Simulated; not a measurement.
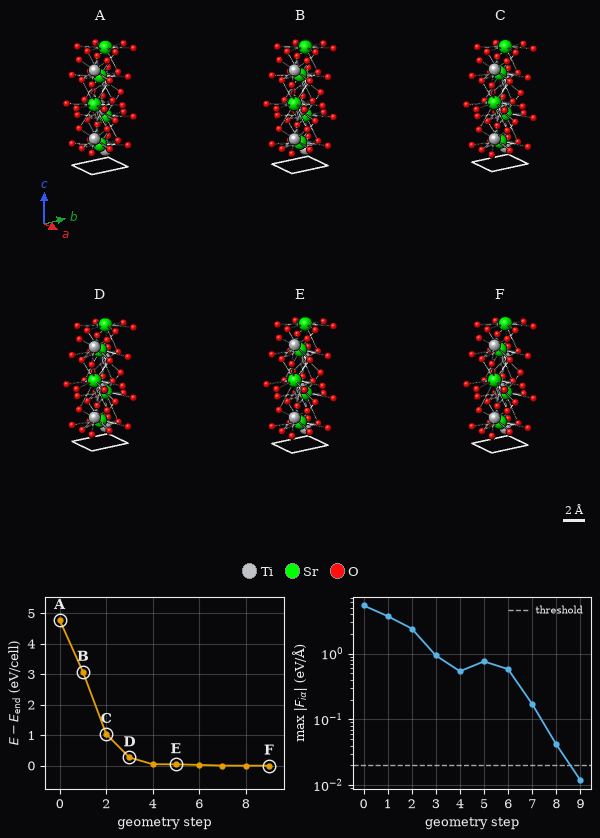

Frames of a relaxation of a slab of composition SrTiO₃ (cut from the Pm-3m phase), marked on the history of the run. A ball-and-stick model of the cell of the calculation, outlined in the plane, without the vacuum (origin shifted), seen slightly off an axis.

Case: (1 1 1) slab, atoms relaxed. The slab is the (1 1 1) face of SrTiO3.

Computed with DFT PBEsol, scalar-relativistic, plane waves, PAW. Set-up: plane-wave cutoff 420 eV; k-point mesh 6 × 6 × 1; occupations gaussian; smearing width 0.05 eV; no spin polarisation; dipole correction; atoms relaxed in a fixed cell; force threshold 0.02 eV/Å; at most 60 steps.

Describe the path.

The atom that moves furthest relative to the structure's centre is a Sr atom (0.51 Å along the normal (+c)). Largest moves by element: Sr 0.51 Å, Ti 0.39 Å, O 0.37 Å. The cell stays as it was. Some distances before and after: O–Sr 2.751 → 3.325 Å, O–Sr 2.751 → 3.272 Å, Sr–Ti 3.370 → 3.739 Å, O–Sr 2.751 → 2.405 Å. Bond angles that change, for instance: Sr–O–Sr 180.0° → 157.9°, Ti–O–Ti 180.0° → 159.1°, Sr–O–Sr 180.0° → 159.3°. After 9 geometry steps the energy has fallen by 4.778 eV per cell of the calculation. Largest force component: 5.4 eV/Å at the start, 0.012 eV/Å at the end. From step 0 to 1: a Sr atom moves most (0.19 Å), energy −1.701 eV per cell of the calculation. From step 1 to 2: a Ti atom moves most (0.19 Å), energy −2.038 eV per cell of the calculation. From step 2 to 3: a Sr atom moves most (0.19 Å), energy −0.769 eV per cell of the calculation. From step 3 to 5: a Ti atom moves most (0.21 Å), energy −0.226 eV per cell of the calculation. From step 5 to 9: a Ti atom moves most (0.05 Å), energy −44.2 meV per cell of the calculation.

| step | E − E(0), meV/atom | largest force component, eV/Å |
| --- | --- | --- |
| 0 | 0.00 | 5.3788 |
| 1 | -68.05 | 3.7075 |
| 2 | -149.59 | 2.4006 |
| 3 | -180.33 | 0.9354 |
| 4 | -189.25 | 0.5390 |
| 5 | -189.37 | 0.7604 |
| 6 | -190.12 | 0.5793 |
| 7 | -191.02 | 0.1710 |
| 8 | -191.13 | 0.0416 |
| 9 | -191.14 | 0.0119 |

The PBEsol relaxation behind this (25 atoms in its input) needed 3.6 min on 4 threads of Intel Xeon Platinum 8259CL (Skylake/Cascade Lake), with a peak memory of 2.1 GiB. Command: `dft run input.yaml --threads 4 --pin off --max-ram 10240MiB --backend cpu --events-out ev --progress --plain --runs-dir out`. The host was shared, so the time is rough. The program was a development build.
